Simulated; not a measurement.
CsNdS2

The calculation's input:

```
crystal:
  lattice:
    - [2.1300593772, 1.2297903548, 8.1679775479]
    - [-2.1300593772, 1.2297903548, 8.1679775479]
    - [0.0, -2.4595807096, 8.1679775479]
  atoms:
    - { symbol: Nd, position: [0.5, 0.5, 0.5], spin: 3.0 }
    - { symbol: Cs, position: [0.0, 0.0, 0.0] }
    - { symbol: S, position: [0.22897168, 0.22897168, 0.22897168] }
    - { symbol: S, position: [0.77102832, 0.77102832, 0.77102832] }
hamiltonian:
  xc: pbe
  pseudopotentials: { kind: paw }
magnetization:
  spin_polarized: true
kpoints:
  mp_grid: { grid: [7, 7, 7] }
scf:
  occupations: { method: fermi_dirac, width: 0.05 }
output:
  forces: true
  stress: true
  eigenvalues: true
  write_density: true
  write_potential: true
  elf: true
  volumetric_format: npy
```

Launched as:

```sh
dft run input.yaml --threads 2 --pin off --max-ram 5120MiB --backend cpu --events-out ev --progress --plain --runs-dir out
```

Below, planes, directions and counts refer to the conventional cell (a = 4.26 Å, b = 4.26 Å, c = 24.50 Å, α = 90.00°, β = 90.00°, γ = 120.00°).

Space group R-3m; a structure from a database of computed crystals, not necessarily the ambient phase; the SCF solution may not be the lowest one; no Hubbard U on the f states and no spin–orbit coupling; the program warned that an open shell was started evenly filled; spin-polarised.

Level of theory: Kohn-Sham DFT of a periodic cell, PBE, built-in PAW.

In a PAW calculation such maps are meaningful between the atoms, not at the nuclei.

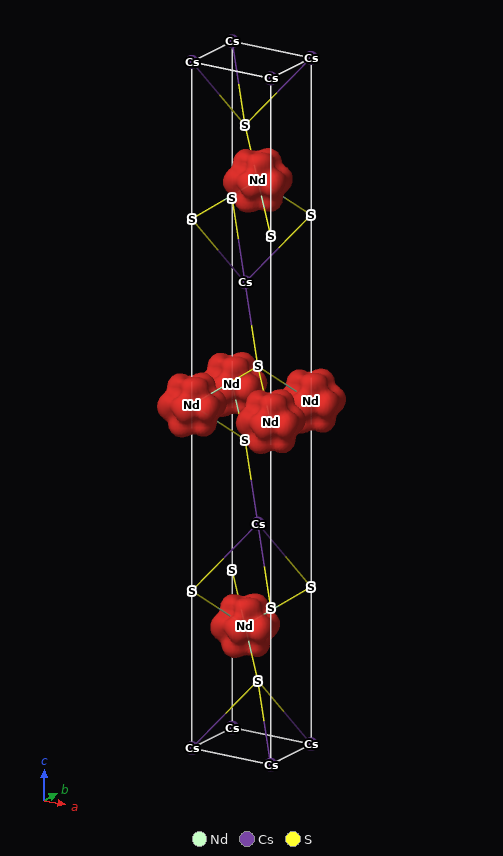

Figure 1. Isosurface of the spin density at +0.04 e/Å³ (red), seen slightly off an axis. Sticks mark near contacts.

> Which atoms carry the moments, and with what signs?

The spin density sits on Nd: +3.1 μB (×3) in one cell of 12 atoms, with smaller moments on S (up to −0.06 μB): parallel moments, as they must be, since the calculation's own cell holds one magnetic site. The cell of the calculation (4 atoms) carries 3.0 μB of net spin moment.

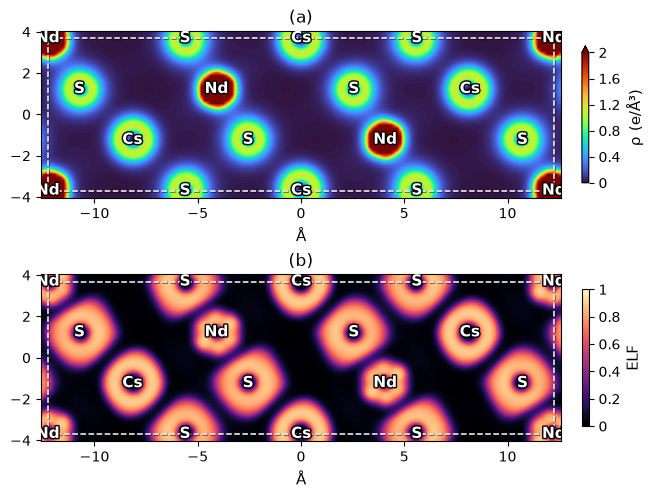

Figure 2. (a) valence electron density; (b) ELF on the (110) plane of the conventional cell.

> What does the map show?

The section cuts through Nd, Cs and S sites. Nd–S (2.89 Å): the density is about 0.26 e/Å³ at the midpoint; the ELF peaks at about 0.85 in the valence shell of S, 0.8 Å from its nucleus, and drops to about 0.20 between the two atoms (no localised pair shows between them). Cs–S (3.55 Å): the density is about 0.08 e/Å³ at the midpoint; the ELF is about 0.05 at the midpoint: an ionic contact with no shared pair. Between the atoms the lowest density in this plane is 0.007 e/Å³. The features right at Nd and Cs lie inside the PAW spheres, where the map follows smoothed inner orbitals and isn't to be read closely.

The PBE single point behind this (4 atoms in its input) needed 36 s of wall time on 2 threads of Intel Xeon at 2.7 GHz, with a peak memory of 0.56 GiB. The host was shared, and the program was a development build.
